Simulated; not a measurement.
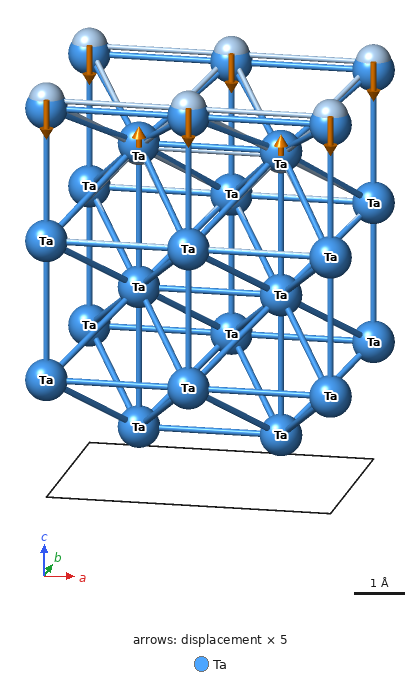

This is a constrained relaxation of a slab of composition Ta (cut from the Fm-3m phase). The starting structure is drawn faded, the final one solid; orange arrows show the displacements, 5 times their true length.

A ball-and-stick model of the 2 × 1 repeat of the cell, outlined in the plane, without the vacuum, seen slightly off an axis.

Case: clean slab, lower half held. The slab is the (1 1 0) face of Ta. 3 atoms are held fixed.

These are results of an electronic-structure code, DFT PBEsol, scalar-relativistic, plane waves, PAW, not measurements.

Input file:
```yaml
crystal:
  lattice:
    - [2.9525883356, 0.0, 0.0]
    - [0.0, 4.1755904683, 0.0]
    - [0.0, 0.0, 24.381470839]
  atoms:
    - { symbol: Ta, position: [0.5, 0.5, 0.348625399] }
    - { symbol: Ta, position: [0.0, 0.0, 0.4091752394] }
    - { symbol: Ta, position: [0.5, 0.5, 0.4697250798] }
    - { symbol: Ta, position: [0.0, 0.0, 0.5302749202] }
    - { symbol: Ta, position: [0.5, 0.5, 0.5908247606] }
    - { symbol: Ta, position: [0.0, 0.0, 0.651374601] }
basis:
  ecutwfc: 420
kpoints:
  mp_grid: { grid: [10, 7, 1] }
hamiltonian:
  xc: pbesol
scf:
  occupations: { method: gaussian, width: 0.1 }
output:
  forces: true
  eigenvalues: true
relax:
  adjacent_minimum: "off"
  f_tol: 0.03
  max_steps: 70
  constraints: [{ sites: [0, 1, 2] }]
efield:
  axis: 3
  dipole_correction: true
  ramp_width: 0.04
```

Run as
```bash
dft run input.yaml --threads 4 --pin off --max-ram 10240MiB --backend cpu --events-out ev --progress --plain --runs-dir out
```

Describe the change and its energy.

Over 3 geometry steps the energy falls by 0.186 eV per cell of the calculation. Largest force component left free by the constraints: 1.7 eV/Å at the start, 0.0096 eV/Å at the end. Ta6 moves most: 0.17 Å along the normal (−c). The lattice vectors keep their values. Near-neighbour distances that change, for instance: Ta4–Ta6 2.953 → 2.801 Å, Ta5–Ta6 2.953 → 2.833 Å, Ta3–Ta5 2.953 → 3.042 Å, Ta4–Ta5 2.953 → 3.006 Å.
